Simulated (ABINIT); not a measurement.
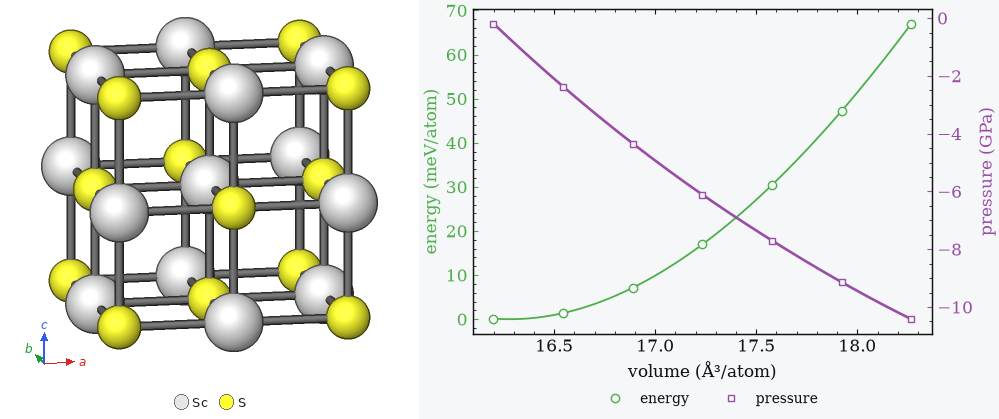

Computed with ABINIT 10.8.3: plane-wave DFT, no spin polarisation; energies at scaled volumes of the given cell, shape and fractions fixed, counted from the fit's minimum, third-order Birch-Murnaghan fit. Level: LDA.

k mesh 9×9×9; occupations Fermi–Dirac; smearing width 0.05 eV; potentials HGH LDA; wave cutoff 761.9 eV.

The given structure:
```yaml
crystal:
  lattice:
    - [0.00000, 2.58300, 2.58300]
    - [2.58300, 0.00000, 2.58300]
    - [2.58300, 2.58300, 0.00000]
  atoms:
    - { symbol: Sc, position: [0.50000, 0.50000, 0.50000] }
    - { symbol: S, position: [0.00000, 0.00000, 0.00000] }
```

Caption: Energy and pressure against volume for ScS, space group Fm-3m (No. 225). The conventional cell is drawn beside the plot.

A third-order Birch–Murnaghan fit gives V0 = 16.28 Å³/atom, B0 = 107 GPa and B′ = 3.9. The energy rises from 0.14 meV/atom at volume 16.20 Å³/atom to 67.02 meV/atom at 18.27 Å³/atom. The pressure falls from −0.19 GPa at volume 16.20 Å³/atom to −10.42 GPa at 18.27 Å³/atom.

Note: pressures at fixed basis lie under the slope of the energies.

The LDA equation of state behind this (2 atoms in its input) took 85 s on one thread of Arm Neoverse V1. Command: `abinit run.abi > log 2>&1`. The host was shared with other jobs, which can slow a run.
